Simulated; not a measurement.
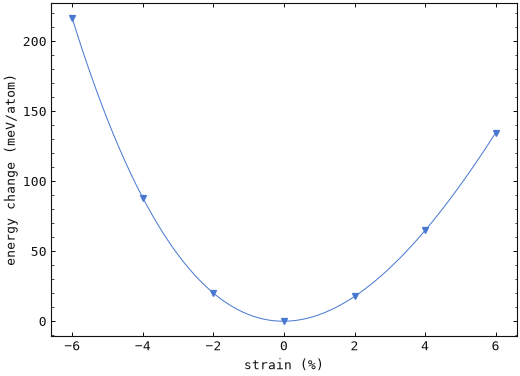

Plotted: energy change against strain for Cu, space group P6_3/mmc (No. 194).

Structure:
```yaml
crystal:
  lattice:
    - [2.56801, 0.00000, 0.00000]
    - [-1.28401, 2.22396, 0.00000]
    - [0.00000, 0.00000, 4.19353]
  atoms:
    - { symbol: Cu, position: [0.33333, 0.66667, 0.25000] }
    - { symbol: Cu, position: [0.66667, 0.33333, 0.75000] }
```

Method: energy, stress and cell of a relaxed crystal along a series of strains, atoms and what the cell freedom names relaxed within the symmetry; stress is positive in compression; plane waves with PAW datasets, Γ-centred k mesh; energies extrapolated to zero smearing. Level: PBE, no spin polarisation.

- wave cutoff: 420 eV
- k mesh: 24×24×12
- occupations: Gaussian
- smearing width: 0.1 eV
- strain kind: isotropic
- cell freedom: cell held, all vectors scaled

From this curve and the settings, what does the calculation give for the stress zz, volume change and stress xx at the same points?

The stress zz falls from 41.73 GPa at strain −6 % to −15.38 GPa at 6 %, and changes sign near 0 %. The volume change rises from −16.94 % at strain −6 % to 19.10 % at 6 %. The stress xx falls from 40.89 GPa at strain −6 % to −15.86 GPa at 6 %, and changes sign near 0 %.

```
strain (%)  stress zz (GPa)  volume change (%)  stress xx (GPa)
        -6            41.73             -16.94            40.89
        -4            23.68             -11.53            22.92
        -2            10.28              -5.88             9.55
         0             0.38               0.00            -0.29
         2            -6.79               6.12            -7.40
         4           -11.87              12.49           -12.42
         6           -15.38              19.10           -15.86
```

Caveats: given cell holds a small stress on this mesh.

Run times: 7 timed runs behind this (PBE single point; inputs of 2 atoms) took 3.5 to 5.5 s of wall time each (median 4 s), on one thread of AMD EPYC 9R45 (Zen 5). Launch command: `dft run input.yaml --threads 1 --pin off --max-ram 2560MiB --backend cpu --events-out ev --progress --plain --runs-dir out`. The hosts were shared, and the program was a development build.
